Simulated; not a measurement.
System: AlCo, space group Pm-3m (No. 221).

The given structure:
```
CELL_PARAMETERS angstrom
0.00000 -2.82259 0.00000
0.00000 0.00000 -2.82259
8.46776 0.00000 0.00000
ATOMIC_POSITIONS crystal
Al 0.00000 0.00000 0.24998
Al 0.00000 0.00000 0.58332
Al 0.00000 0.00000 0.91665
Co 0.50000 0.50000 0.08332
Co 0.50000 0.50000 0.41665
Co 0.50000 0.50000 0.74998
```

Computed with an electronic-structure code: rigid slide of a crystal across a plane by tilting cell vector c, one fault a cell, unrelaxed, by plane-wave density functional theory with PAW datasets, free energies less that of the undisturbed cell; scalar-relativistic. Level: PBEsol, no spin polarisation.

```
          setting                                        value
      wave cutoff                                       420 eV
           k mesh                                      21×21×7
      occupations                                     Gaussian
   smearing width                                      0.15 eV
          k shift                       (0, 0, 0) (mesh steps)
            start                                      relaxed
height of the cut                0 (fraction of cell vector c)
      slip vector  (1, -1) (multiples of cell vectors a and b)
```

Describe the result: the fault energy and shear traction against slip. The slip takes the values 0.0000, 0.1667, 0.3333, 0.5000.

The highest fault energy among the points, a lower bound to the barrier to rigid slip along this vector, is 23500 mJ/m² at slip 0.5, half-way along the vector; no local minimum, hence no metastable fault, shows among the points. The shear traction goes from 0 GPa at slip 0.0000 to 0 GPa at 0.5000, not monotonically, with a high of 222 GPa at 0.3333.

```tsv
slip (fraction of the slip vector)	fault energy (mJ/m²)	shear traction (GPa)
0.0000	0.0	0
0.1667	2558.6	90
0.3333	13454.0	222
0.5000	23502.4	0
```

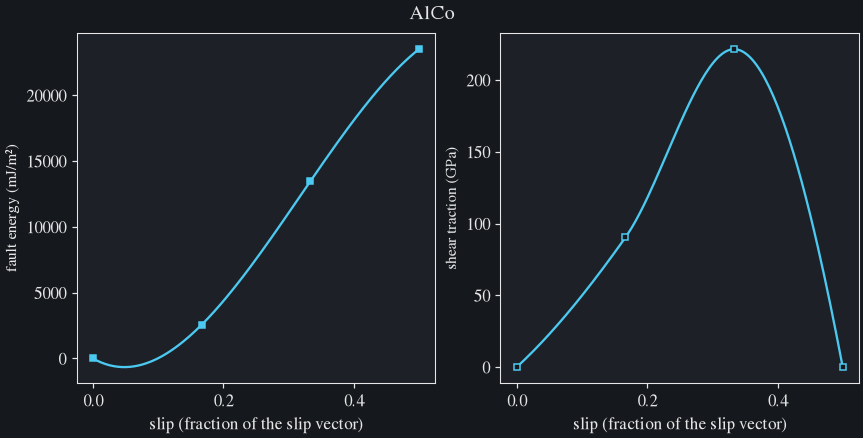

Note: atoms far too close at some points of the scan; no spin polarisation, a magnetic state may lie lower.

Run times: 4 of the runs behind this (PBEsol single point; inputs of 6 atoms) took 28 s to 3.8 min of wall time each, on 2 threads of Arm Neoverse N1. Launch command: `dft run input.yaml --threads 2 --pin off --max-ram 5120MiB --backend cpu --events-out ev --progress --plain --runs-dir out`. The hosts were shared with other jobs. The program was a development build.
